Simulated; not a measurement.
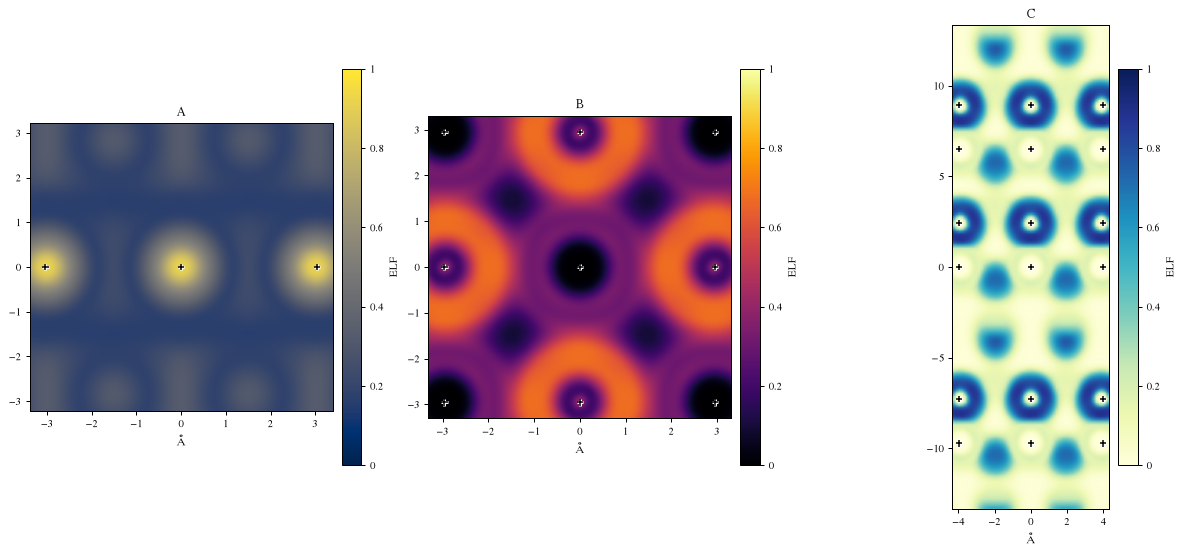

The electron localisation function of 3 systems, each on a plane through atoms (crosses mark nuclei in the plane).

Method: DFT PBE, scalar-relativistic, plane waves, PAW.

System 1: SnAs, the (100) plane of the conventional cell. Space group Fm-3m; changed on purpose from its base cell (volume × 1.06); computed pressure about −3 GPa in this cell; computed without spin polarisation.

System 2: Cd, the (010) plane of the conventional cell. Space group P6₃/mmc.

```
Cd
1.0
     3.03712    0.00000    0.00000
    -1.51856    2.63023    0.00000
     0.00000    0.00000    5.73304
Cd
2
Direct
  0.33333 0.66667 0.25000
  0.66667 0.33333 0.75000
```

System 3: ZnS, the (010) plane of the conventional cell. Space group P3m1; a structure from a database of computed crystals, not necessarily the ambient phase; changed on purpose from its base cell (volume × 1.10, shape and atoms relaxed); computed pressure about −5 GPa in this cell.

Match each panel to its system.

Answer. Panel A is system 2, Cd: the plane holds Cd. Cd–Cd (3.04 Å): the ELF is about 0.25 at the midpoint (no shared electron pair shows on this line). Panel B is system 1, SnAs: the plane holds Sn and As. Sn–As (2.96 Å): the ELF is about 0.50 at the midpoint. Panel C is system 3, ZnS: the plane holds Zn and S. Zn–S (2.43 Å): the ELF peaks at about 0.90 in the valence shell of S, 0.9 Å from its nucleus, and is about 0.55 at the midpoint.

Wall-clock times: PBE single point (2 atoms), 4.3 s on one thread of Intel Xeon Platinum 8488C (Sapphire Rapids); PBE fixed-volume relaxation (16 atoms), 26 s on 8 threads of Intel Xeon 6975P-C (Granite Rapids); PBE cell relaxation (2 atoms), 32 s on one thread of Intel Xeon Platinum 8488C (Sapphire Rapids). The times give a sense of scale, and aren't a controlled comparison. The hosts were shared, and the program was a development build.
